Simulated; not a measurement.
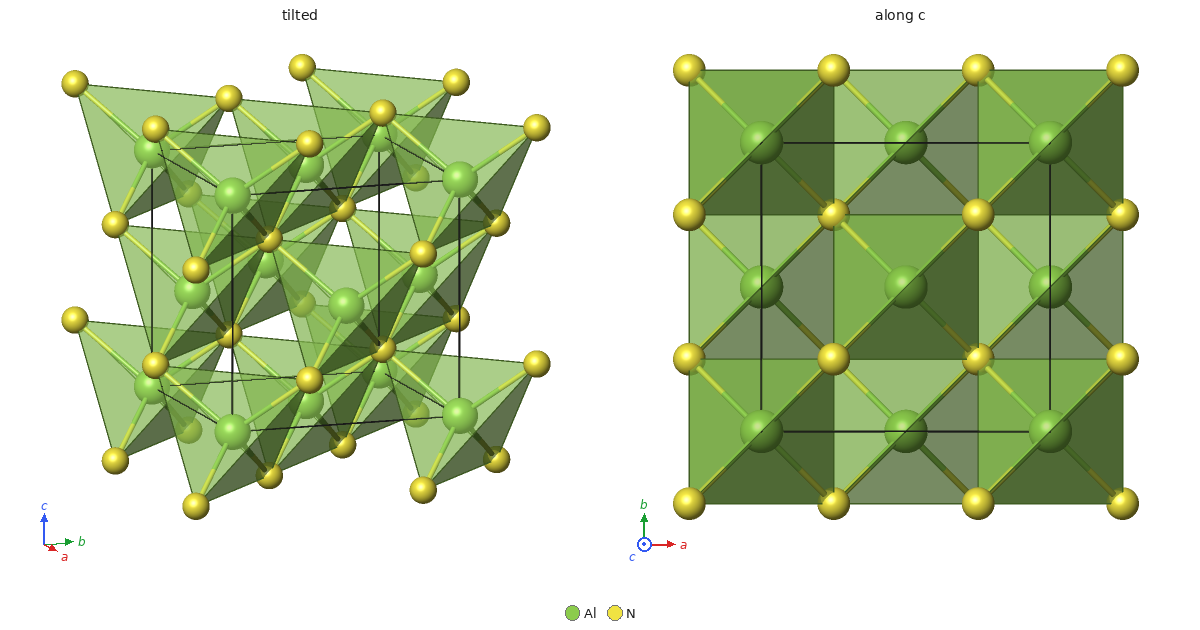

Structure drawing (polyhedral), viewed slightly off an axis and along the c axis. One conventional unit cell is framed, with atoms on its boundary repeated. Some neighbours outside the box are added.

AlN, zinc blende (sphalerite type), space group F-43m (No. 216), a = 4.596 Å, b = 4.596 Å, c = 4.596 Å, α = 90.00°, β = 90.00°, γ = 90.00°. The model was built from a structure listed in the Materials Project. The cell was then strained or its atoms displaced on purpose. A calculation with the program used it as input.

This one geometry was computed with an electronic-structure code (DFT, plane waves, PAW) at three levels of theory: PBE, r2SCAN and HSE06. It was relaxed with r2SCAN and then strained.

Question: Which level gives the highest pressure at this volume, and what does that say about its equilibrium volume?

Answer: Highest: PBE (-19.2 GPa), which points to the largest equilibrium volume. Lowest, with the smallest volume: HSE06 (-24.3 GPa). Levels within 0.5 GPa of each other can't be told apart.

Question: How does the band gap change with the level of theory?

Answer: PBE: a gap of 2.91 eV, direct; r2SCAN: a gap of 3.50 eV, direct; HSE06: a gap of 4.14 eV, direct.

Question: Collect the results in a table.

Answer:
| level | cutoff (eV) | k-mesh of the run's cell | gap (eV) | pressure (GPa) |
| --- | --- | --- | --- | --- |
| PBE | 420 | 10×10×10 | 2.91 | -19.2 |
| r2SCAN | 500 | 10×10×10 | 3.50 | -23.7 |
| HSE06 | 420 | 8×8×8 | 4.14 | -24.3 |

Gaps are taken on the k-mesh, the band path or extra points of each run.

Wall time of the runs with 2 atoms in the input: PBE single point, 0.43 s; r2SCAN single point, 0.79 s; HSE06 single point, 12 s. They ran on 4 threads of Arm Neoverse V2. Launch command: `dft run input.yaml --threads 4 --pin off --max-ram 5529MiB --backend cpu --events-out ev --progress --plain --runs-dir out`. This isn't a like-for-like benchmark. The hosts were shared with other jobs. The program was a development build.
